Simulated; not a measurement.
System: interstitial (added Ga) in GaN.

Structure:
```xyz
4
Lattice="3.2184 0.0000 0.0000 -1.6092 2.7872 0.0000 0.0000 0.0000 5.2432" Properties=species:S:1:pos:R:3 pbc="T T T"
Ga    1.6092    0.9291    2.6169
Ga    0.0000    1.8581    5.2385
N     1.6092    0.9291    4.5925
N     0.0000    1.8581    1.9709
```

Computed with an electronic-structure code: charge states of a point defect in a periodic supercell, each relaxed, energies over the elements' standard states with the Fermi level at the host's valence band top, point-charge and potential alignment terms added, no band filling term, levels over that top; plane waves with PAW datasets; energies extrapolated to zero smearing. Level: PBE, allowed.

host atoms in supercell 48; wave cutoff 420 eV; k mesh 2×2×2; occupations Gaussian; smearing width 0.01 eV; k shift (0.5, 0.5, 0.5) (mesh steps); start displacement 0 Å; defect kind interstitial; removed element none; added element Ga; defect place (0, 0, 0.1667) (fraction of the host cell vector); host gap 1.71 eV; static dielectric xx yy zz (10.49, 10.49, 11.69).

Describe the result: the formation energy of each charge state against the Fermi level.

The stable charge changes at 1.18 eV (+3/+2) and 1.46 eV (+2/+1) above the valence band top. Of the charges run, the lowest is +3 at the valence band top, +3 at mid-gap and +1 at the conduction band bottom, 1.71 eV higher. With the Fermi level at mid-gap the formation energy is 5.4 eV against the elements' standard states.

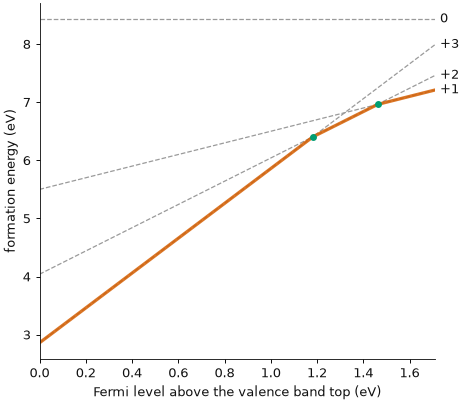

The thick line follows the lowest charge state; the axis spans the host's computed gap.

Caveats: a crossing between the sampled k points may be missed; charged cell in a neutralising background; coarse k mesh; fractional moment from partly filled bands; narrow smearing for a metal; small supercell; symmetry that the supercell leaves at the site kept.

Wall times: PBE single point (48 atoms), 13 s on 4 threads of Arm Neoverse V1; PBE relaxation (4 runs, 49 atoms), 42 s to 3.6 min each on 4 threads (processor not recorded). Launch command: `dft run input.yaml --threads 4 --pin off --max-ram 6144MiB --backend cpu --events-out ev --progress --plain --runs-dir out`. The times give a sense of scale, and aren't a controlled comparison. Some machines were shared with other jobs. The program was a development build.
